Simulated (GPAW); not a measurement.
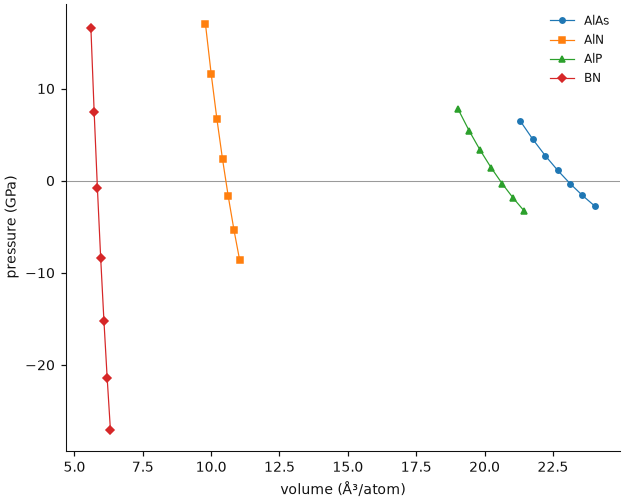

The plot gives the computed pressure against volume, with one curve for each compound, for AlAs, AlN, AlP and BN (all in space group F-43m (No. 216)).

Calculation (GPAW 26.7.0): PAW DFT in plane waves, on a grid or in atomic orbitals, no spin polarisation; energies at scaled volumes of the given cell, shape and fractions fixed, counted from the fit's minimum, third-order Birch-Murnaghan fit. Level: AM05.

occupations Fermi–Dirac; smearing width 0.05 eV; potentials PAW data sets made by gpaw setup for the functional.

Settings that differ: AlAs: wave cutoff 600 eV, k mesh 8×8×8; AlN: wave cutoff 800 eV, k mesh 10×10×10; AlP: wave cutoff 600 eV, k mesh 8×8×8; BN: wave cutoff 800 eV, k mesh 10×10×10.

The numbers behind the figure:

AlAs:
```
volume (Å³/atom)  pressure (GPa)
           21.31            6.45
           21.77            4.49
           22.22            2.72
           22.67            1.13
           23.13           -0.31
           23.58           -1.60
           24.04           -2.76
```

AlN:
```
volume (Å³/atom)  pressure (GPa)
            9.79           17.01
           10.00           11.62
           10.21            6.74
           10.42            2.32
           10.63           -1.69
           10.83           -5.33
           11.04           -8.61
```

AlP:
```
volume (Å³/atom)  pressure (GPa)
           19.03            7.78
           19.44            5.43
           19.84            3.31
           20.25            1.39
           20.65           -0.34
           21.06           -1.91
           21.46           -3.32
```

BN:
```
volume (Å³/atom)  pressure (GPa)
          5.6017           16.60
          5.7209            7.48
          5.8401           -0.81
          5.9593           -8.36
          6.0785          -15.20
          6.1977          -21.44
          6.3168          -27.09
```

Cost: 4 timed runs behind this (AM05 equation of state; inputs of 2 atoms) took 47 to 94 s of wall time each, on one thread of Arm Neoverse V1 or Intel Xeon Platinum 8488C (Sapphire Rapids). The hosts were shared with other jobs.
